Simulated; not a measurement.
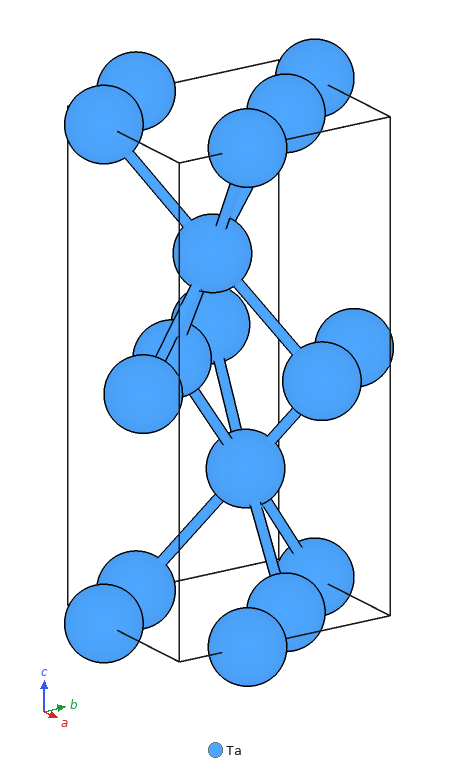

We look at a ball-and-stick model of the crystal slightly off an axis. The wireframe shows the conventional unit cell.

How many atoms does the cell contain?

8 (tantalum), counting shared atoms by their share.

To which lattice type does it belong?

Primitive hexagonal.

Name the space group.

P6_322 (No. 182), with Ta on 6g and Ta on 2c.

The initial geometry was a structure listed in the Materials Project. The cell was then strained or its atoms displaced on purpose. It went into a calculation with the program.

At this level of theory the run's own cell isn't at rest (stretched, at -16 GPa), so its distances can differ from those at equilibrium, the more so the softer the solid.

Timing: the r2SCAN single point behind this (8 atoms in its input) needed 34 s (wall time) on 2 threads of Intel Xeon 6975P-C (Granite Rapids), with a peak memory of 1.4 GiB. The host was shared, and the program was a development build.
